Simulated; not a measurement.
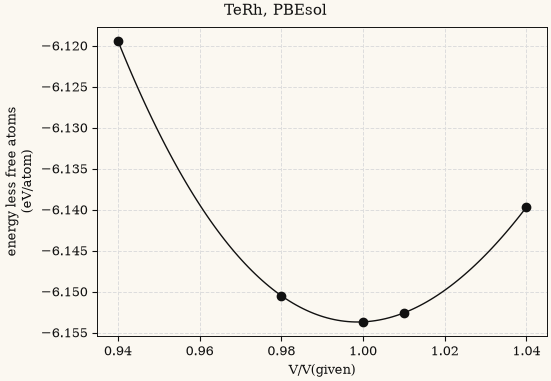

The picture above shows the energy less free atoms against V/V(given) for TeRh, space group P6_3/mmc (No. 194).

Starting cell:
```
CELL_PARAMETERS angstrom
3.99000 0.00000 0.00000
-1.99500 3.45544 0.00000
0.00000 0.00000 5.66000
ATOMIC_POSITIONS crystal
Te 0.33333 0.66667 0.25000
Te 0.66667 0.33333 0.75000
Rh 0.00000 0.00000 0.00000
Rh 0.00000 0.00000 0.50000
```

Calculation: periodic Kohn-Sham DFT of a crystal at fixed atoms, scaled to the stated factor times the given cell; pressure positive in compression, energy less spherical unpolarised free atoms. Level: PBEsol.

- method: all-electron LAPW
- relativity: scalar
- k mesh: 10×10×6
- occupations: Fermi–Dirac
- smearing width: 0.05 eV
- basis error target: 1 (meV/atom)
- nucleus: Gaussian

V(given) is 19.51 Å³/atom.

From this curve and the settings, what does the calculation give for the pressure at the same points?

The pressure falls from 10.2 GPa at V/V(given) 0.94 to −5.3 GPa at 1.04, and changes sign near 1.00.

| V/V(given) | pressure (GPa) |
| --- | --- |
| 0.94 | 10.2 |
| 0.98 | 2.9 |
| 1.00 | −0.2 |
| 1.01 | −1.6 |
| 1.04 | −5.3 |

Caveats: no spin-orbit coupling on heavy atoms; the atomic fractions, and in a volume scan the shape, are frozen while scaling, which makes layered, chain and framework solids too stiff.

Time and hardware: 5 timed runs behind this (inputs of 4 atoms) needed 23 to 34 s of wall time each (median 23 s), on one thread of AMD EPYC 9R45 (Zen 5). Launch command: `dft run input.yaml --threads 1 --pin off --max-ram 4096MiB --backend cpu --events-out ev --progress --plain --runs-dir out`. The hosts were shared, and the program was a development build.
